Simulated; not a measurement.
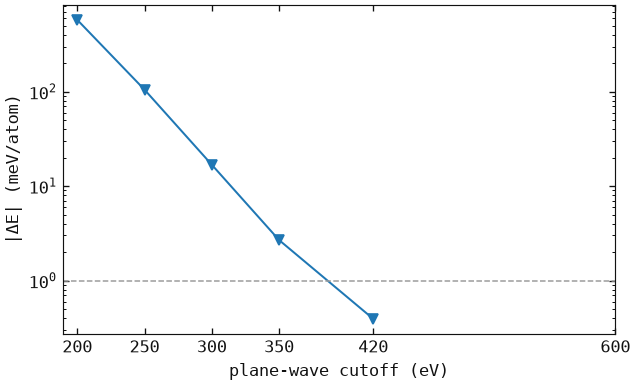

Scan of the plane-wave cutoff (density cutoff scaled with it).
ZrS3 (P1, 8 atoms in the cell); DFT PBE, scalar-relativistic, plane waves, PAW; 6×6×4 k-mesh, Gaussian smearing of 0.02 eV.
ΔE is the free energy less its value at the largest setting, 600 eV.
Dashed lines or grey bands mark the tolerance: 1 meV/atom.
The atoms sit off their equilibrium sites.

What is enough for the free energy to 1 meV/atom?

Answer. The free energy is within 1 meV/atom of the largest setting's value from 420 eV on. It is off by 580 meV/atom at 200 eV, 17 meV/atom at 300 eV and 2.7 meV/atom at 350 eV (always above it). The smaller bases give higher energies, which fall towards the limit as the basis grows.

Cost: 6 timed runs behind this (PBE single point; inputs of 8 atoms) took 7.2 to 32 s of wall time each (median 14 s), on 2 threads of Intel Xeon at 2.7 GHz. The hosts were shared with other jobs. The program was a development build.
